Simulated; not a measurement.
System: interstitial (added H) in WS₂.

The given structure:
```xyz
3
Lattice="1.5939 0.9202 7.4744 -1.5939 0.9202 7.4744 0.0000 -1.8404 7.4744" Properties=species:S:1:pos:R:3 pbc="T T T"
W     0.0000    0.0000    0.0157
S     0.0000    0.0000    9.0612
S     0.0000    0.0000    5.9175
```

Computed with an electronic-structure code: charge states of a point defect in a periodic supercell, each relaxed, energies over the elements' standard states with the Fermi level at the host's valence band top, point-charge and potential alignment terms added, no band filling term, levels over that top; plane waves with PAW datasets; energies extrapolated to zero smearing. Level: PBE, allowed.

host atoms in supercell 48; wave cutoff 420 eV; k mesh 2×2×2; occupations Gaussian; smearing width 0.01 eV; k shift (0.5, 0.5, 0.5) (mesh steps); start displacement 0 Å; defect kind interstitial; added element H; defect place (0.8125, 0.8438, 0.8438) (fraction of the host cell vector); host gap 1.635 eV; static dielectric xx yy zz (11.59, 11.59, 3.21).

Describe the result: the formation energy of each charge state against the Fermi level.

The stable charge changes at 0.92 eV (+1/0) and 1.16 eV (0/−1) above the valence band top. Of the charges run, the lowest is +1 at the valence band top, +1 at mid-gap and −1 at the conduction band bottom, 1.64 eV higher. With the Fermi level at mid-gap the formation energy is 2.0 eV against the elements' standard states.

```json
{"charge": "+1", "formation energy with the Fermi level at the valence band top (eV)": "1.21"}
{"charge": "0", "formation energy with the Fermi level at the valence band top (eV)": "2.13"}
{"charge": "-1", "formation energy with the Fermi level at the valence band top (eV)": "3.29"}
```

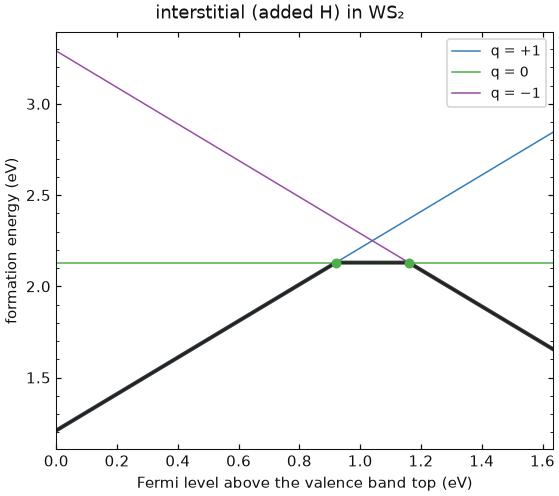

The thick line follows the lowest charge state; the axis spans the host's computed gap.

Caveats: a crossing between the sampled k points may be missed; charged cell in a neutralising background; coarse k mesh; small supercell; symmetry that the supercell leaves at the site kept.

Wall times, where recorded: PBE single point (48 atoms), 14 s on 4 threads of Intel Xeon Platinum 8559C (Emerald Rapids); PBE relaxation (2 runs, 49 atoms), 87 s to 3.3 min each on 4 threads of Intel Xeon 6975P-C (Granite Rapids). Launch command of the longest: `dft run input.yaml --threads 4 --pin off --max-ram 10240MiB --backend cpu --events-out ev --progress --plain --runs-dir out`. Each time covers all that its run computed. The machines were shared with other jobs. The program was a development build.
